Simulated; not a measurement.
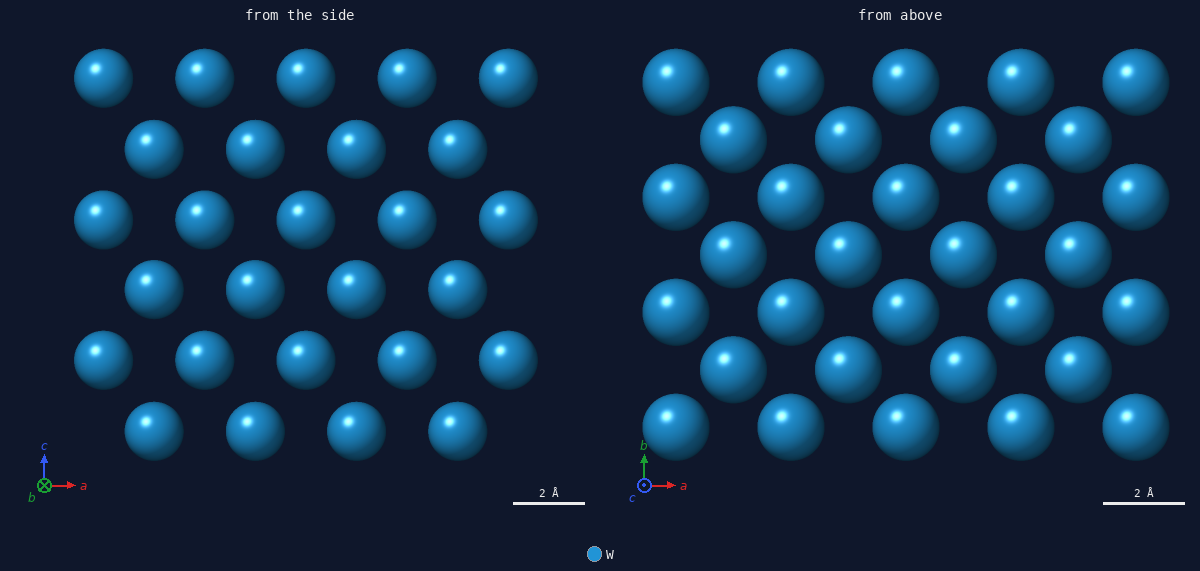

A spheres-only picture of a periodic slab, seen from the side and from above. The surface normal points up in side views; the vacuum is left out. 4×3 cells are drawn in the plane, with atoms at the edges repeated.

The cell holds 6 W. The slab was cut from bulk W (Fm-3m).

> What height do the atoms span?

About 10 Å from the lowest to the highest atom.

> What is the stacking of atomic planes, top to bottom?

Six planes: W / W / W / W / W / W.

> Which crystal face is exposed?

(1 0 0).

Setup: unnamed code, DFT PBE, scalar-relativistic, plane waves, PAW; a 420 eV plane-wave basis, a 12×12×1 sampling of the Brillouin zone, Gaussian smearing of 0.1 eV, no spin polarisation.

> Give the work function of each face.

4.60 eV on both faces.

The model was built from a structure as deposited in the Crystallography Open Database, from which, or from its relaxed cell, a slab was cut. The atoms were relaxed in a fixed cell with DFT PBE, scalar-relativistic, plane waves, PAW.

Timing: the PBE relaxation behind this (6 atoms in its input) needed 3.9 min (wall time) on one thread of Intel Xeon at 2.5 GHz (Skylake/Cascade Lake), with a peak memory of 0.54 GiB. The host was shared, so the time is rough. The program was a development build.
